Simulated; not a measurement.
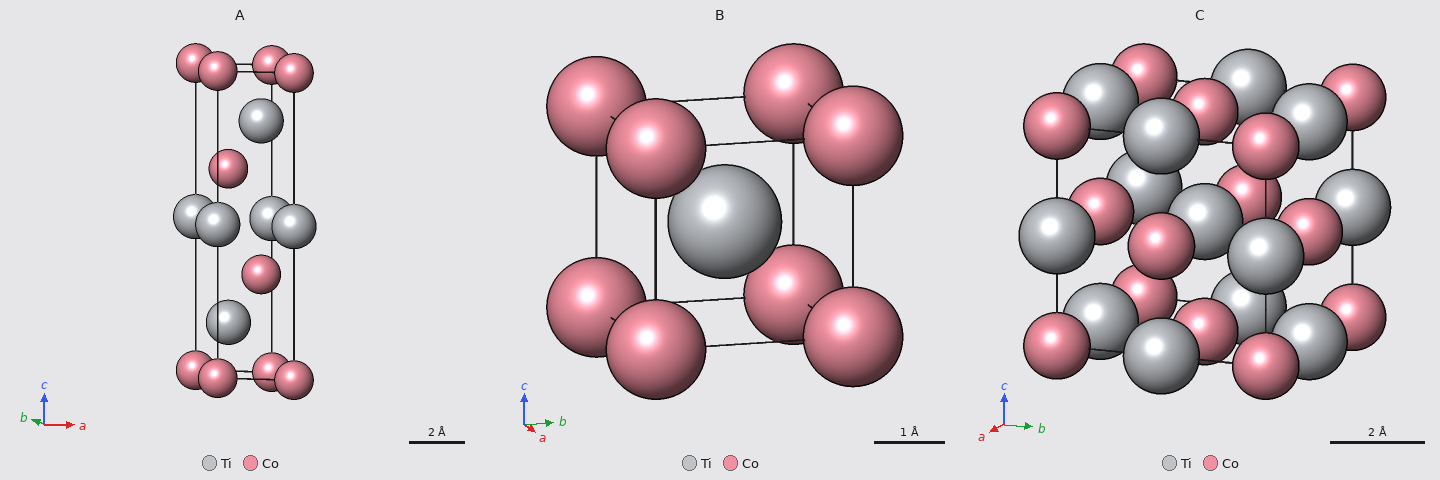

Three structures of TiCo, each relaxed to rest (conventional cells in solid outline, small ones repeated, each panel with its own scale). Method: DFT PBE, scalar-relativistic, plane waves, PAW, without spin polarisation (spin-restricted runs, not always the ground states).

Give the type and space group of each panel.

Answer. A: 6 atoms a cell on a rhombohedral (trigonal R) lattice, R-3m; B: caesium chloride (CsCl, B2) type, Pm-3m; C: rock salt (NaCl type), Fm-3m.

Rank them by energy, lowest first.

Answer. B, then A (+301 meV/atom) and C (+459 meV/atom), energies at zero smearing.

Collect the results in a table.

Answer.
| panel | structure | E − E(lowest) (meV/atom) | volume (Å³/atom) | gap (eV) |
| --- | --- | --- | --- | --- |
| B | Pm-3m | 0 | 13.1 | metal |
| A | R-3m | 301 | 13.6 | metal |
| C | Fm-3m | 459 | 14.3 | metal |

Some of these may be structure types tried for this composition rather than known phases, and the most stable form need not be among them. Gaps are taken on the k-mesh, the band path or extra points of each run.

Timing: 3 timed runs behind this (PBE cell relaxation; inputs of 2 atoms) took 31 to 55 s of wall time each, on one thread of various Arm Neoverse processors. Launch command: `dft run input.yaml --threads 1 --pin off --max-ram 2560MiB --backend cpu --events-out ev --progress --plain --runs-dir out`. The hosts were shared, and the program was a development build.
